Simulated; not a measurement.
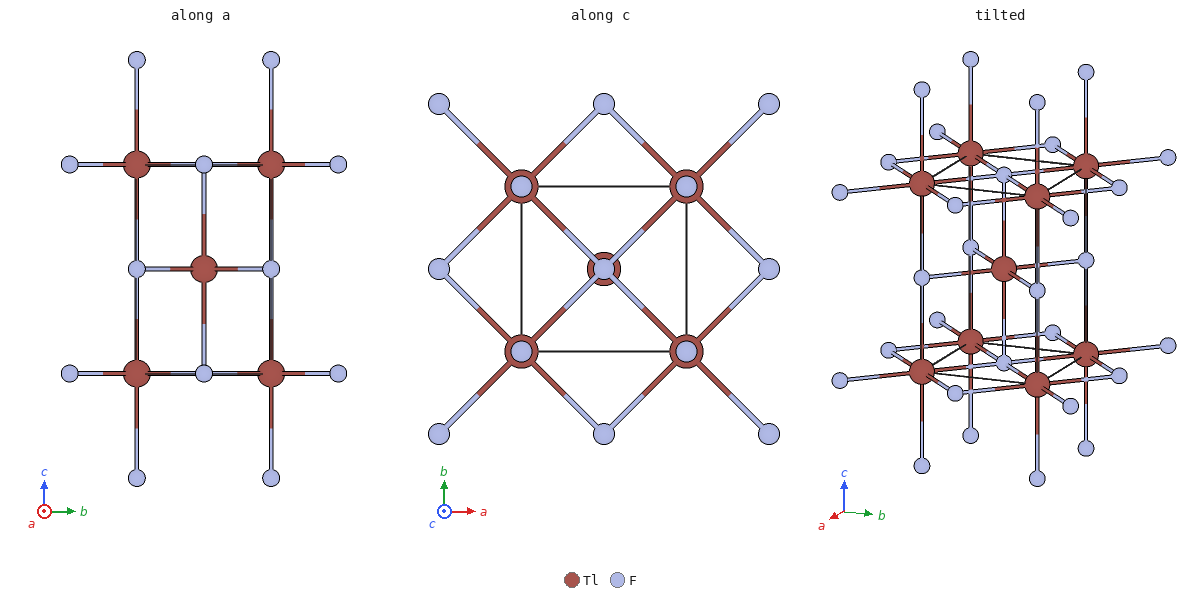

Shown here is a ball-and-stick view of the crystal, taken along the a axis, along the c axis and slightly off an axis. One conventional unit cell is framed, with atoms on its boundary repeated. Some neighbours outside the box are added. Cell: a = 3.771 Å, b = 3.771 Å, c = 5.870 Å, α = 90.00°, β = 90.00°, γ = 90.00°.

Notes on the structure:

The structure is one of TlF. The lattice is body-centred tetragonal and the space group I4/mmm (No. 139). With Z = 2, the cell contains 2 Tl, 2 F. About every Tl there are six F in a distorted octahedral arrangement at about 2.7 to 2.9 Å. F is coordinated by six Tl in a distorted octahedral arrangement at about 2.7 to 2.9 Å. The bonds build a three-dimensional framework.

It derives from a structure as deposited in the Crystallography Open Database. The cell was then strained or its atoms displaced on purpose. The program was used for an electronic-structure calculation on it.

Cost: the LDA single point behind this (2 atoms in its input) took 2.5 s on one thread (processor not recorded). The program was a development build.
